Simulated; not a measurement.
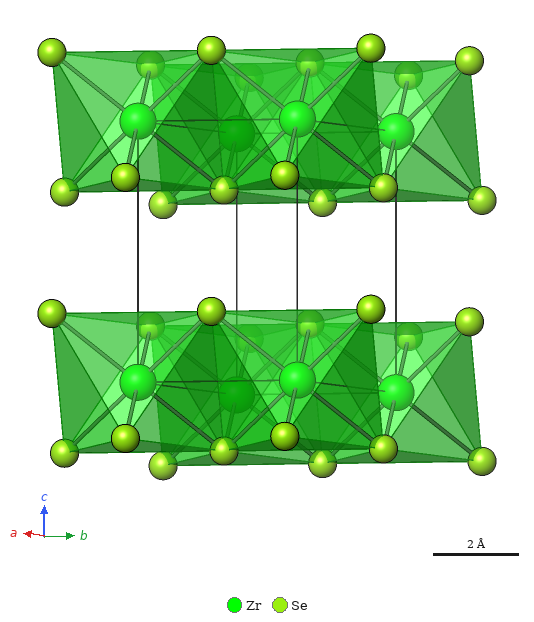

*The input geometry (polyhedral view of the cell of the calculation, seen at an oblique angle; polyhedra are completed across the faces of the cell).*

**Single-point calculation of ZrSe2**

System: ZrSe2 (P-3m1, 3 atoms in the cell).
Method: DFT PBE, scalar-relativistic, plane waves, PAW; levels and slopes on a dense k mesh at the converged density, no spin polarisation.

The structure derives from an entry of the Crystallography Open Database. Figures and captions count atoms from 1; the log counts them from 0 in places.

Input file:
```yaml
crystal:
  lattice:
    - [3.798, 0.0, 0.0]
    - [-1.899, 3.28916448, 0.0]
    - [0.0, 0.0, 6.192]
  atoms:
    - { symbol: Zr, position: [0.0, 0.0, 0.0] }
    - { symbol: Se, position: [0.33333333, 0.66666667, 0.25] }
    - { symbol: Se, position: [0.66666667, 0.33333333, 0.75] }
basis:
  ecutwfc: 420
kpoints:
  mp_grid: { grid: [12, 12, 6] }
hamiltonian:
  xc: pbe
scf:
  occupations: { method: gaussian, width: 0.05 }
output:
  forces: true
  eigenvalues: true
  eigenstates:
    nscf_kmesh: { grid: [24, 24, 14] }
    top_band: c6
    de_dk: true
    localisation: true
  stress: true
checkpoint:
  write: ck
  compress: false
  write_wavefunctions: false
  write_every: 100000
```

Run as:
```bash
dft run input.yaml --threads 1 --pin off --max-ram 3072MiB --backend cpu --events-out ev --progress --plain --runs-dir out
```

Log:
```
Engine: dft, x86_64-unknown-linux-gnu
Pseudopotentials: kind: paw
Pseudopotential: Zr, paw, valence charge 12, recommended cutoff 420 eV (normal), Zr.paw
Pseudopotential: Se, paw, valence charge 16, recommended cutoff 420 eV (normal), Se.paw
Functional definition: PBE
  parameter kappa = 0.804
  parameter beta = 0.06672455060314922
  exchange = pbe_x(kappa = kappa, mu = beta*pi^2/3)
  correlation = pbe_c(beta = beta)
Crystal: 3 atoms, lattice volume = 77.352 Å³
Basis set: ecut = 420 eV, 1521 PW (Γ), exchange–correlation on 54×54×90 points (8 copies of the dense FFT grid, shifted against one another)
Bands: 27, of which v1, the nominal top of the filled ones, is band 22 counted from 1 (21 counted from 0)
Symmetry: 12 space group operations
Space group: P-3m1 (ITA 164), of the structure as read, at distance tolerance 4.3e-5 Å
k-points: 100 of 864
Non-local potential: Zr, projectors of the file, l = 0: 3, l = 1: 2, l = 2: 2, l = 3: 2
Non-local potential: Se, projectors of the file, l = 0: 2, l = 1: 2, l = 2: 3, l = 3: 1
PAW form: soft (Blöchl's): semilocal exchange-correlation on the pseudo side does not see the compensation charge
PAW one-centre angular grid: Zr, 590 points (default); XC on 64 Gauss nodes
PAW one-centre angular grid: Se, 590 points (default); XC on 64 Gauss nodes
Initial density: superposition of atomic densities (neutral atoms: chi_scale 0, normalization atom), corrected by the library's trained network
Initial wavefunctions: pseudopotential atomic-orbital guess
Functional: x = pbe(κ = 0.804, μ = 0.2195149727645171), c = pbe(β = 0.06672455060314922)
SCF iter   1: F=—  HF=-15126.041014 eV  |F-HF|=—  |Δ(HF+E_count)|=         —  Δρ=1.15e-3  dr2=6.78e-4  ethr=1.77e-3  ⟨swp⟩=5.9  Hψ=10850  notcnv=0
preconditioner: auto → Resta (q_TF=auto, 2.483 Å⁻¹)  ε∞=5.6  [insulator: Δε(μ)=0.381 eV  Ē_g=7.894 eV  σ=0.050 eV  W_gap=1.00  n_scr=22 (ndim 8)  ℏωp=16.9 eV  f_vac=0.068  D(μ)=0.00/eV (n_scr^D=0)  ε∞_Penn≈5.6]
SCF iter   2: F=—  HF=-15126.041093 eV  |F-HF|=—  |Δ(HF+E_count)|=   7.89e-5  Δρ=6.38e-4  dr2=2.08e-4  ethr=1.54e-6  ⟨swp⟩=2.1  Hψ=5669  notcnv=0
SCF iter   3: F=—  HF=-15126.041311 eV  |F-HF|=—  |Δ(HF+E_count)|=   2.18e-4  Δρ=1.60e-4  dr2=4.31e-5  ethr=4.72e-7  ⟨swp⟩=2.0  Hψ=4701  notcnv=0
SCF iter   4: F=—  HF=-15126.041288 eV  |F-HF|=—  |Δ(HF+E_count)|=   2.34e-5  Δρ=8.43e-5  dr2=5.91e-6  ethr=9.79e-8  ⟨swp⟩=2.0  Hψ=4701  notcnv=0
SCF iter   5: F=—  HF=-15126.041292 eV  |F-HF|=—  |Δ(HF+E_count)|=   4.48e-6  Δρ=2.30e-5  dr2=5.07e-7  ethr=1.34e-8  ⟨swp⟩=2.0  Hψ=4701  notcnv=0
SCF iter   6: F=—  HF=-15126.041293 eV  |F-HF|=—  |Δ(HF+E_count)|=   5.55e-7  Δρ=1.13e-5  dr2=1.63e-7  ethr=1.15e-9  ⟨swp⟩=2.0  Hψ=4701  notcnv=0
SCF iter   7: F=—  HF=-15126.041293 eV  |F-HF|=—  |Δ(HF+E_count)|=   1.62e-8  Δρ=3.09e-6  dr2=1.08e-8  ethr=3.72e-10  ⟨swp⟩=2.0  Hψ=4687  notcnv=0
SCF iter   8: F=—  HF=-15126.041293 eV  |F-HF|=—  |Δ(HF+E_count)|=   8.17e-9  Δρ=6.24e-7  dr2=3.27e-10  ethr=2.46e-11  ⟨swp⟩=2.0  Hψ=3319  notcnv=0
SCF iter   9: F=—  HF=-15126.041293 eV  |F-HF|=—  |Δ(HF+E_count)|=  6.58e-10  Δρ=1.45e-7  dr2=2.25e-11  ethr=1.00e-12  ⟨swp⟩=2.0  Hψ=3423  notcnv=0
SCF iter  10: F=-15126.041293 eV  HF=-15126.041293 eV  |F-HF|=3.64e-12  |Δ(HF+E_count)|=  6.37e-11  Δρ=3.33e-8  dr2=1.40e-12  ethr=1.00e-12  ⟨swp⟩=8.9  Hψ=12656  notcnv=0
SCF 1 converged in 10 iterations: F = -15126.041293 eV  dr2 = 1.40e-12
  greatest PAW one-centre occupation: 1.000 electrons in one spin orbital (limit 2), on the Se atom at site 2 (counted from 0), in its partial waves of l = 2
```

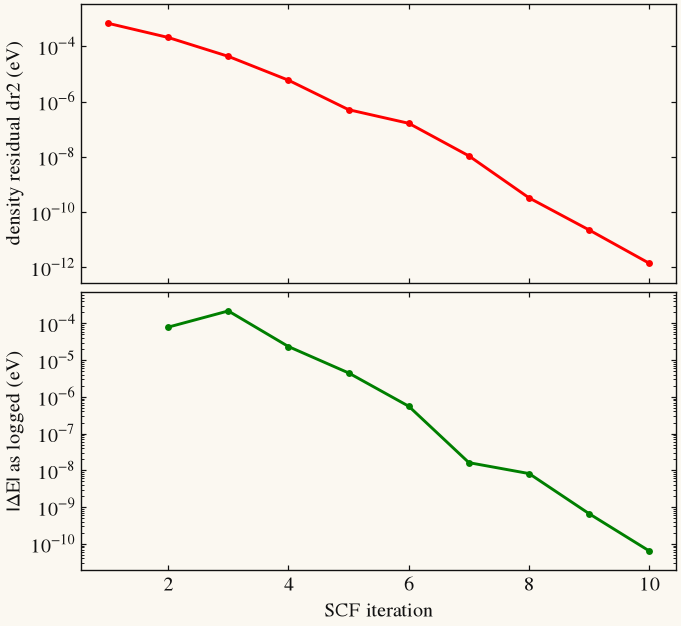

*Convergence of the self-consistent field: density residual dr2 and size of the energy change against the SCF iteration.*

The residual falls at every step.

```
NSCF: frozen V_eff on 776 k-points
SCF converged after 10 iterations
Free energy (F): -15126.041293 eV
Harris-Foulkes:  -15126.041293 eV  (|F-HF|=3.64e-12)
Internal energy: -15126.041293 eV  (E = F + TS)
E sigma→0 (E₀):  -15126.041293 eV
Fermi energy:    8.894264 eV
--- Per-component energies (eV) ---
  E_band       = -897.875862
  E_kinetic    = 570.658084
  E_local      = -5900.037425  (includes V_loc(G=0)·N_el)
  E_nonlocal   = -1114.146133
  E_hartree    = 2787.365566
  E_xc         = -371.364980
  E_vxc        = -388.884949  (∫ρ·V_xc dr)
  E_paw        = -6775.213811  (= ΣΔE_a)
  E_vpaw       = 359.804621  (= ΣTr[D̂ρ^β])
  E_aug_tail   = -0.001166  (compensation charges beyond the density's cutoff)
  E_ewald      = -4323.301428
  E_smearing   = -0.000000  (= −TS)
  E_closure    = -0.000000  (closes the sum)
  Σ components = -15126.041293   (vs F -15126.041293, Δ=0.00e0)
--- Forces (eV/Å), atoms counted from 1 ---
  atom   1  Zr     0.00000000     0.00000000     0.00000000
  atom   2  Se     0.00000000    -0.00000000     0.28688696
  atom   3  Se    -0.00000000     0.00000000    -0.28688696
  max |Σ_I F_I| component: 4.63e-18 eV/Å
--- Stress (GPa, compression-positive) ---
        1.307792       0.000000      -0.000000
       -0.000000       1.307792       0.000000
       -0.000000       0.000000       3.101014
  P = ⅓ Tr σ = 1.9055 GPa (19.055 kbar)
--- Band table (eV; the first three rows and the last of 100) ---
  k-point 0: bands = ["-40.7569", "-38.1870", "-38.1870", "-38.1869", "-38.1869", "-38.1807", "-38.1805", "-38.1797", "-38.1797", "-38.1795", "-38.1795", "-18.8085", "-18.6980", "-18.6980", "-4.5087", "-3.2539", "4.0303", "5.9765", "5.9765", "8.6469", "8.6469", "8.7011", "9.7596", "9.7596", "10.2919", "13.0406", "13.0406"]
  k-point 1: bands = ["-40.7569", "-38.1871", "-38.1871", "-38.1868", "-38.1868", "-38.1807", "-38.1805", "-38.1797", "-38.1797", "-38.1795", "-38.1795", "-18.8086", "-18.6980", "-18.6980", "-4.4585", "-3.3325", "4.2264", "5.9878", "5.9878", "8.1679", "8.6048", "8.6048", "9.7530", "9.7530", "10.4711", "13.1343", "13.1343"]
  k-point 2: bands = ["-40.7569", "-38.1871", "-38.1871", "-38.1868", "-38.1868", "-38.1807", "-38.1806", "-38.1797", "-38.1797", "-38.1795", "-38.1795", "-18.8088", "-18.6980", "-18.6980", "-4.3330", "-3.5131", "4.7339", "6.0112", "6.0112", "7.2202", "8.5225", "8.5225", "9.7394", "9.7394", "10.6294", "13.3298", "13.3298"]
  k-point 99: bands = ["-40.7460", "-38.1870", "-38.1869", "-38.1869", "-38.1836", "-38.1803", "-38.1803", "-38.1794", "-38.1793", "-38.1793", "-38.1793", "-18.8243", "-18.8243", "-18.7584", "-3.3185", "-3.3185", "4.9877", "4.9877", "5.3502", "6.3469", "6.6994", "6.6994", "10.4673", "10.9150", "10.9150", "13.5767", "13.5767"]
--- Fermi surface from the table of eigenstates not read: on its mesh, or on one of the eight of every second point, the electrons fill whole bands (an insulator's do; a metal wants a denser output.eigenstates.nscf_kmesh) ---
```

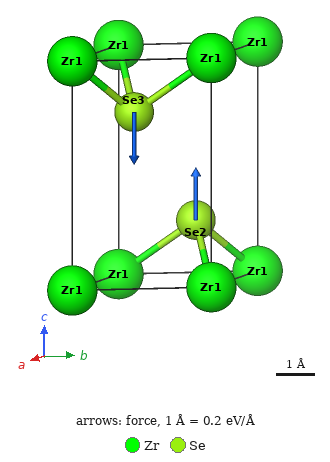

*Forces on the atoms as blue arrows (ball-and-stick view of the cell of the calculation, seen slightly off an axis; atoms are numbered from 1 in the order of the input).*

The largest act on Se2, Se3 (0.29 eV/Å). The geometry is not a stationary point of this energy.

Summary:

| quantity | value |
| --- | --- |
| outcome | converged |
| space group (tolerance 0.01 Å) | P-3m1 (164) |
| electrons treated | 44 |
| free energy | −15126.0413 eV |
| Fermi energy | 8.894 eV |
| band gap | 0.37 eV |
| pressure | 1.91 GPa |
| largest force (length of the vector) | 0.287 eV/Å |
| hardware | 1 thread of AMD EPYC (Zen 5), 192 GiB of memory available, shared host |
| wall time | 33 s |
| peak memory | 0.99 GiB |
